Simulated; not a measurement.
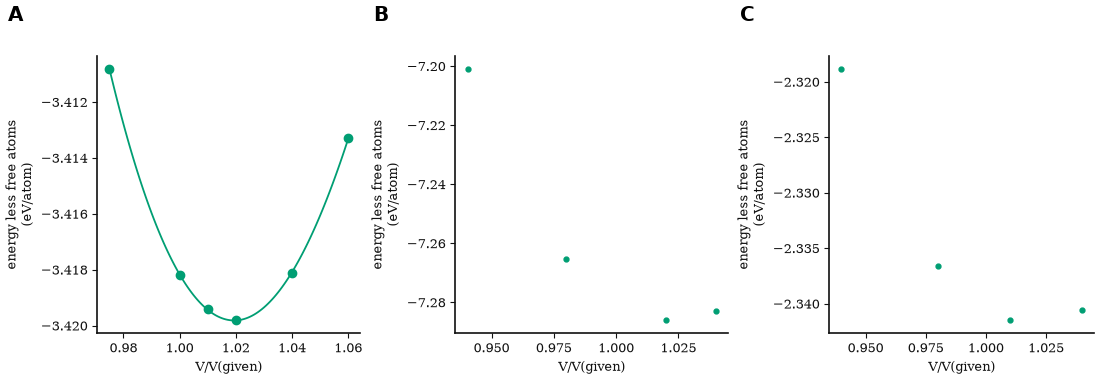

Each panel shows the energy less free atoms against V/V(given) for one of these solids: AgI, P4/nmm (No. 129), 31.5 Å³/atom; Rh, Fm-3m (No. 225), 13.8 Å³/atom; ZnS, F-43m (No. 216), 19.8 Å³/atom.

Computed with an electronic-structure code: periodic Kohn-Sham DFT of a crystal at fixed atoms, scaled to the stated factor times the given cell; pressure positive in compression, energy less spherical unpolarised free atoms. Level: PBE.

### Match the panels to the solids.

A is ZnS (energy less free atoms from −3.4198 eV/atom to −3.4108 eV/atom, V0 20.17 Å³/atom, B0 69.8 GPa); B is Rh (energy less free atoms from −7.2861 eV/atom to −7.2008 eV/atom); C is AgI (energy less free atoms from −2.3415 eV/atom to −2.3188 eV/atom).

For AgI, limits of the calculation: no spin-orbit coupling on heavy atoms; the atomic fractions, and in a volume scan the shape, are frozen while scaling, which makes layered, chain and framework solids too stiff.

Time and hardware: 14 timed runs behind this took 8.1 to 27 s of wall time each (median 15 s), on one thread of various Arm Neoverse and Intel Xeon processors. The hosts were shared, and the program was a development build.
